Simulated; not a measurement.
**A Fermi-surface study of Ta4N5 in space group I4/m**

```cif
data_structure
_symmetry_space_group_name_H-M 'P 1'
_symmetry_Int_Tables_number 1
_cell_length_a 5.3089
_cell_length_b 5.3089
_cell_length_c 5.3089
_cell_angle_alpha 99.329
_cell_angle_beta 99.329
_cell_angle_gamma 132.516
_cell_volume 100.96
loop_
_atom_site_label
_atom_site_type_symbol
_atom_site_fract_x
_atom_site_fract_y
_atom_site_fract_z
_atom_site_occupancy
Ta1 Ta 0.21718 0.60542 0.82260 1
Ta2 Ta 0.60542 0.78282 0.38825 1
Ta3 Ta 0.39458 0.21718 0.61175 1
Ta4 Ta 0.78282 0.39458 0.17740 1
N1 N 0.50000 0.50000 0.00000 1
N2 N 0.09153 0.30904 0.40057 1
N3 N 0.30904 0.90847 0.21751 1
N4 N 0.69096 0.09153 0.78249 1
N5 N 0.90847 0.69096 0.59943 1
```

Method: DFT PBE, scalar-relativistic, plane waves, PAW; levels and slopes on a dense k mesh at the converged density. No spin polarisation. Mesh 16×16×16, interpolated with the band slopes. Cell and positions as given, without relaxation (residual pressure 3 GPa). The cell comes from a database of computed structures, not from a measurement.

Part 1: The sheets

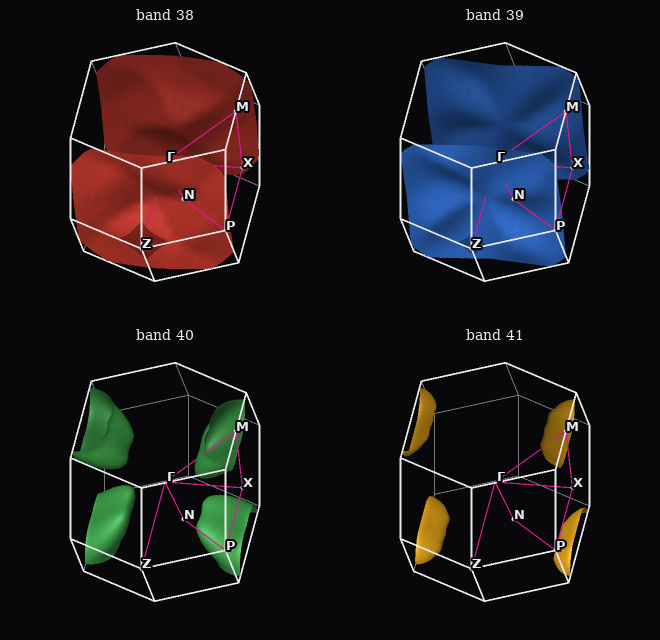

Fermi surface of this crystal. Each panel holds one band. The brighter face of a sheet looks towards empty states.

**Describe the Fermi surface sheet by sheet.**

Four bands cross the Fermi level.

Band 38: open, warped sheets that part slabs of filled states from slabs of empty ones.
Band 39: open, warped sheets that part slabs of filled states from slabs of empty ones.
Band 40: one electron pocket centred at M (9.0 % of the zone).
Band 41: one electron pocket centred at M (2.0 % of the zone).
A pocket cut by a face of the zone is counted once with the part on the opposite face.

**How large are the density of states and the plasma frequency?**

The density of states at the Fermi level is 1.5 states/eV per primitive cell. The intraband plasma frequencies along the cartesian axes x, y and z of the cell as given are 2.9, 2.9 and 7.7 eV.

Part 2: Cuts and bands

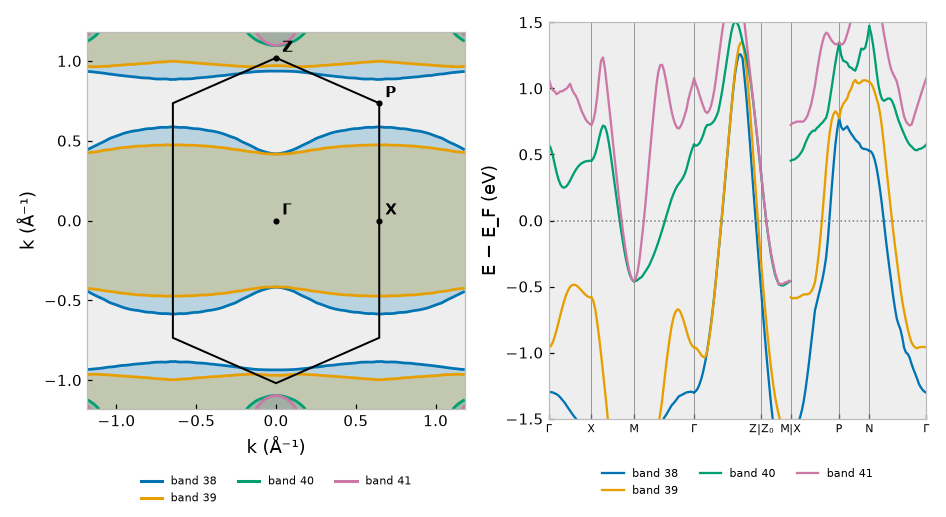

This crystal: cut through the Fermi surface in the plane through Γ, X and P, filled states shaded, and the bands that cross the Fermi level.

**Give each band's level at the labelled points, in eV from the Fermi level.**

```
   band      Γ      M      X      P      N
band 38  −1.30  below  below  +0.77  +0.53
band 39  −0.96  below  −0.58  +0.77  +1.05
band 40  +0.57  −0.46  +0.45  +1.34  +1.47
band 41  +1.07  −0.46  +0.72  +1.34  above
```

Negative values are filled states; "above" and "below" lie outside the plotted window.

Part 3: Speeds

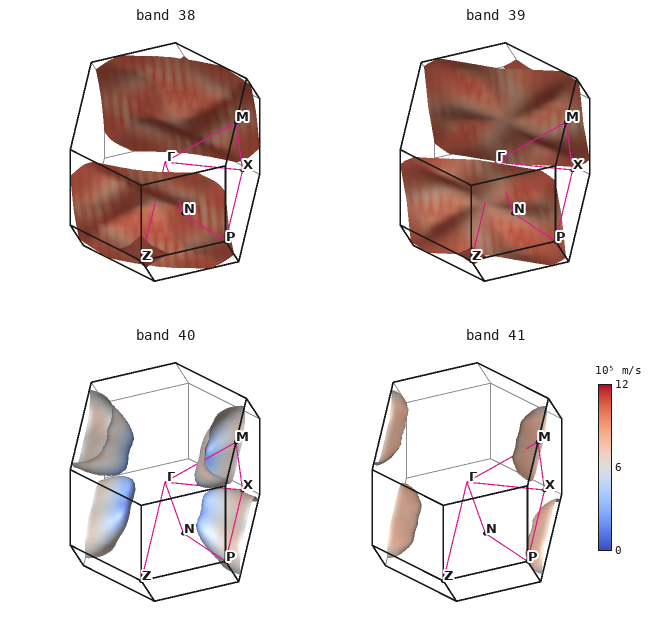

Fermi surface of this crystal, coloured by the Fermi speed.

**Give the range and mean of the Fermi speed for each band.**

Band 38: 8.4 to 11 × 10⁵ m/s over most of the sheet, 9.6 × 10⁵ m/s on average over states. Band 39: 8.2 to 10 × 10⁵ m/s over most of the sheet, 9.3 × 10⁵ m/s on average over states. Band 40: 3.0 to 7.0 × 10⁵ m/s over most of the sheet, 5.3 × 10⁵ m/s on average over states. Band 41: 6.6 to 8.0 × 10⁵ m/s over most of the sheet, 7.5 × 10⁵ m/s on average over states.

Spin-orbit coupling is left out; with Ta it can split, shift or remove sheets. The mesh is coarse (steps of 0.11 Å⁻¹). Necks and pockets thinner than about two mesh steps aren't resolved, so separate pockets may in truth be joined.

Cost: 120 s on 4 threads of Arm Neoverse N1, with other jobs on the host, peak memory 1.3 GiB.
